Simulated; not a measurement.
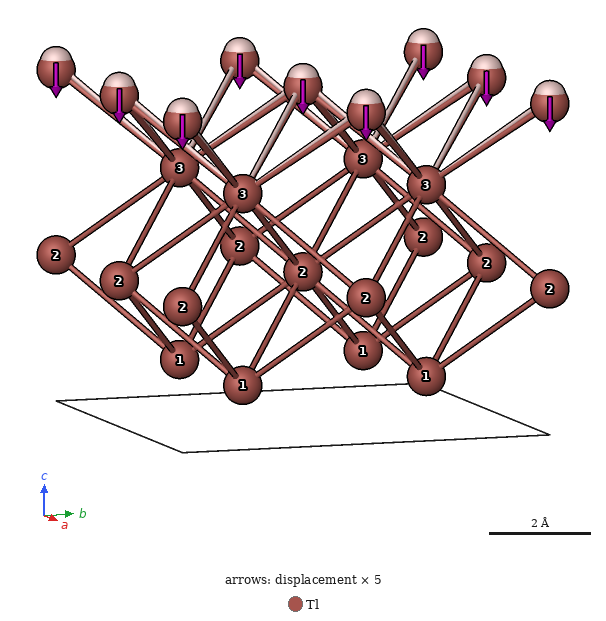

This is a constrained relaxation of a slab of composition Tl (cut from the Im-3m phase). The starting structure is drawn faded, the final one solid; purple arrows show the displacements, magnified 5 times.

Style: ball-and-stick. Shown: the 2 × 2 repeat of the cell, outlined in the plane, without the vacuum, slightly off an axis.

Case: clean slab, lower half held. The slab is the (1 0 0) face of Tl. 2 atoms are held fixed.

The calculation used DFT PBEsol, scalar-relativistic, plane waves, PAW. Settings: plane-wave cutoff 420 eV; k-point mesh 8 × 8 × 1; occupations gaussian; smearing width 0.1 eV; no spin polarisation; dipole correction; atoms relaxed in a fixed cell; force threshold 0.03 eV/Å; at most 70 steps.

> What happened in the run?

The energy falls by 15.3 meV per cell of the calculation in 2 geometry steps. The largest force component left free by the constraints goes from 0.22 to 0.0084 eV/Å. A Tl atom moves most: 0.15 Å along the normal (−c). The lattice vectors keep their values. Among the contacts that change: Tl–Tl 3.335 → 3.259 Å, Tl–Tl 3.335 → 3.329 Å. Among the angles between lasting bonds that change: Tl–Tl–Tl 109.5° → 113.4°. The run took of the order of 50 core-seconds on a shared host.
